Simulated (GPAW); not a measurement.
System: SrMoO₃ (space group Pm-3m).

How it was computed, with GPAW 26.7.0: PAW DFT in plane waves, on a grid or in atomic orbitals, no spin polarisation; energies at scaled volumes of the given cell, shape and fractions fixed, counted from the fit's minimum, third-order Birch-Murnaghan fit. All runs: no spin polarisation.

k mesh 5×5×5; occupations Fermi–Dirac; smearing width 0.05 eV; potentials PAW data sets made by gpaw setup for the functional; wave cutoff 800 eV.

Describe the result: the pressure against volume, with one curve for each functional. The cases: BLYP; OLYP.

The fitted equilibrium volumes, smallest first, are OLYP 12.896, BLYP 13.073 Å³/atom. The fitted bulk moduli, smallest first, are OLYP 164, BLYP 170 GPa. For BLYP, the pressure falls from 3.99 GPa at volume 12.77 Å³/atom to −13.35 GPa at 14.40 Å³/atom, and changes sign near 13.06 Å³/atom. For OLYP, the pressure falls from 1.53 GPa at volume 12.77 Å³/atom to −14.62 GPa at 14.40 Å³/atom, and changes sign near 12.89 Å³/atom.

BLYP:
```tsv
volume (Å³/atom)	pressure (GPa)
12.77	3.99
13.05	0.23
13.32	-3.13
13.59	-6.13
13.86	-8.82
14.13	-11.21
14.40	-13.35
```

OLYP:
```tsv
volume (Å³/atom)	pressure (GPa)
12.77	1.53
13.05	-1.98
13.32	-5.12
13.59	-7.91
13.86	-10.40
14.13	-12.61
14.40	-14.62
```

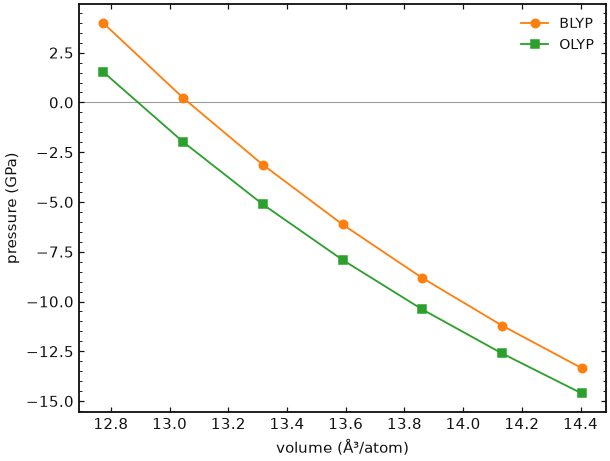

Wall time of the runs with 5 atoms in the input: BLYP equation of state, 2.1 min; OLYP equation of state, 2.3 min. They ran on one thread of AMD EPYC 7B13 (Zen 3). Each time covers all that its run computed. The hosts were shared with other jobs, which can slow a run.
